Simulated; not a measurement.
Input of the run:

```
crystal:
  lattice:
    - [3.0759982064, 0.0, 0.0]
    - [-1.5379991032, 2.6638925888, 0.0]
    - [0.0, 0.0, 5.048]
  atoms:
    - { symbol: Si, position: [0.3333333333, 0.6666666667, 0.0] }
    - { symbol: Si, position: [0.6666666667, 0.3333333333, 0.5] }
    - { symbol: C, position: [0.3333333333, 0.6666666667, 0.385] }
    - { symbol: C, position: [0.6666666667, 0.3333333333, 0.885] }
kpoints:
  mp_grid: { grid: [15, 15, 8] }
  band_path:
    path:
      - [0.0, 0.0, 0.0]
      - [0.5, 0.0, 0.0]
      - [0.3333333333, 0.3333333333, 0.0]
      - [0.0, 0.0, 0.0]
      - [0.0, 0.0, 0.5]
      - [0.5, 0.0, 0.5]
      - [0.3333333333, 0.3333333333, 0.5]
      - [0.0, 0.0, 0.5]
      - [0.5, 0.0, 0.5]
    npoints: 14
scf:
  occupations: { method: fermi_dirac, width: 0.08 }
hamiltonian:
  xc: pbe
  pseudopotentials: { kind: all_electron, lapw: { basis_error: 0.001 } }
output:
  forces: true
  stress: true
  eigenvalues: true
  populations: true
  dos: { projected: true, de: 0.2, e_range: [-14, 8] }
```

Run as:
```bash
dft run input.yaml --threads 1 --pin off --max-ram 4096MiB --backend cpu --events-out ev --progress --plain --runs-dir out
```

What does the calculation give for the electronic structure? The path is Γ–M–K–Γ–A–L–H–A–L.

The material is gapped. The gap along this path is 2.32 eV and indirect, from the valence-band top at Γ to the conduction-band bottom at K; the smallest direct gap is 4.08 eV, at M. The top valence level at Γ is a single band, not degenerate (spin aside). The direct gaps are 5.51 eV at L, 4.62 eV at Γ and 4.08 eV at M. By projected weight, the top eV of the valence band is C 2p (90 %); the bottom eV of the conduction band is Si 3p (55 %), C 2s (20 %), Si 3s (15 %) and C 2p (15 %).

The atoms aren't at rest in this cell (largest force 0.8 eV/Å), so the relaxed material can differ.

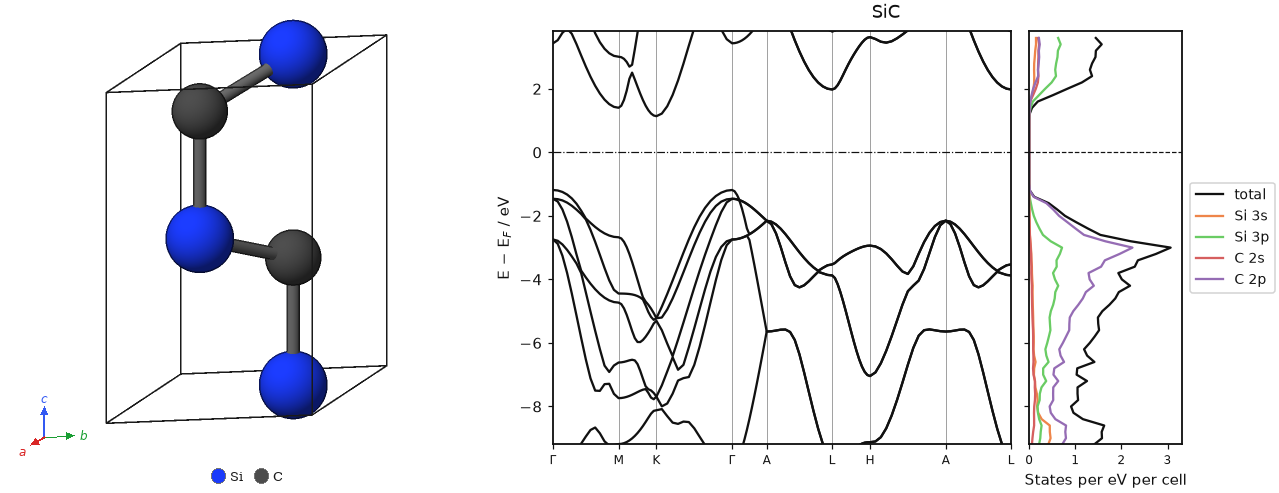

Band structure and density of states, beside the structure. Energies are counted from the Fermi level. The path runs straight from each named point to the next. The partial curves are projected on atomic shells.

Time and hardware: the calculation behind this (4 atoms in its input) took 79 s of wall time on one thread of Arm Neoverse V2, with a peak memory of 0.55 GiB. The host was shared, so the time is rough. The program was a development build.
